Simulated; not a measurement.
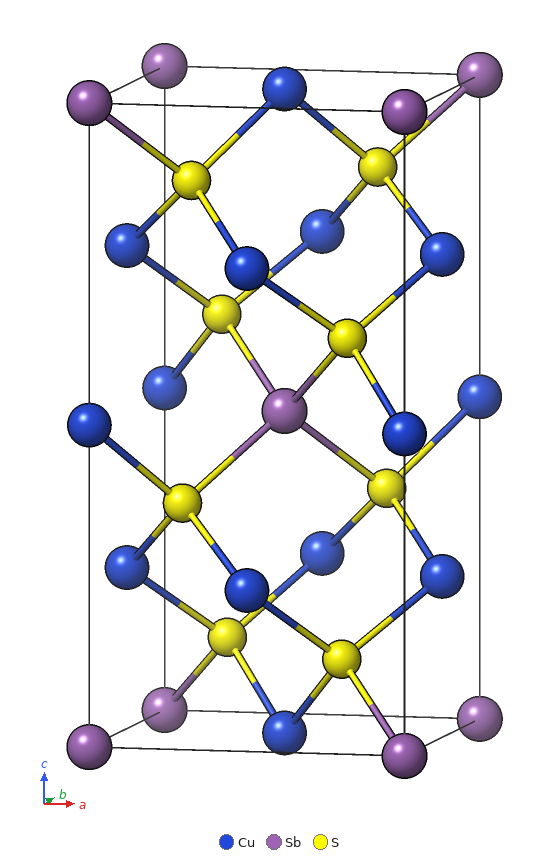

Structure drawing (ball-and-stick), viewed slightly off an axis. The lines enclose the conventional unit cell; boundary atoms appear with their images.

Lattice: a = 5.370 Å, b = 5.370 Å, c = 10.746 Å, α = 90.00°, β = 90.00°, γ = 90.00°.

Treated as bonds: Cu–S up to 2.88 Å, S–Sb up to 3.07 Å (cut-off distances).

The composition is Cu₃SbS₄.

> Lattice type?

Body-centred tetragonal.

> Which space group does it belong to?

I-42m (No. 121), with Cu on 4d, Cu on 2b, Sb on 2a and S on 8i.

> What lies around S?

Three Cu and one Sb in a distorted tetrahedral arrangement (about 2.3 Å to Cu, 2.4 Å to Sb).

> In how many dimensions do the bonds extend?

The bonds build a three-dimensional framework.

The structure was taken from a structure as deposited in the Crystallography Open Database. Earlier steps of the study may have refined or changed the cell and positions. It was the input of a calculation with the program.

Time and hardware: the PBE0 single point behind this (8 atoms in its input) took 2.7 min of wall time on 4 threads of Arm Neoverse V2, with a peak memory of 3 GiB. The host was shared, so the time is rough. The program was a development build.
